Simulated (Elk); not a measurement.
Cell and atoms:

```
Lu As
1.0
     5.67638    0.00000    0.00000
     0.00000    5.67638    0.00000
     0.00000    0.00000    5.67638
Lu As
4 4
Direct
  0.50000 0.00000 0.00000
  0.50000 0.50000 0.50000
  0.00000 0.00000 0.50000
  0.00000 0.50000 0.00000
  0.00000 0.00000 0.00000
  0.00000 0.50000 0.50000
  0.50000 0.00000 0.50000
  0.50000 0.50000 0.00000
```

Question: Interpret the file: composition, symmetry and coordination.

Answer: The stoichiometry is LuAs. It belongs to space group Fm-3m (No. 225) and has a face-centred cubic lattice. Among the common structure types it is rock salt (NaCl type). Counting shared atoms by their share gives 4 Lu, 4 As, or 8 atoms. The polyhedra are LuAs6 octahedra; they share corners and edges. The neighbours of Lu are six As in an octahedral arrangement at 2.84 Å. Each As atom has six Lu in an octahedral arrangement at 2.84 Å around it. The bonds build a three-dimensional framework.

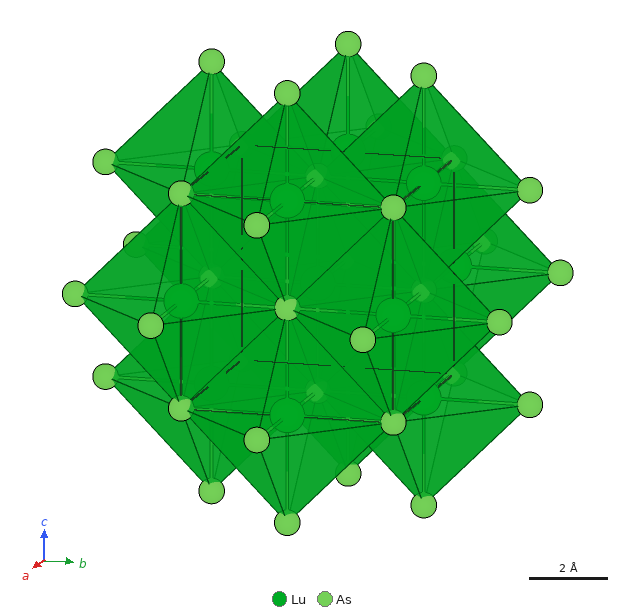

Crystal structure, polyhedral style, seen slightly off an axis. One conventional unit cell is outlined, and atoms on its boundary appear in each equivalent place. A few atoms beyond the faces are included.

Source of the structure: a structure listed in the Materials Project. Earlier steps of the study may have refined or changed the cell and positions. A calculation with Elk used it as input.

Timing: the Elk run behind this (2 atoms in its input) took 47 s (wall time) on one thread (processor not recorded).
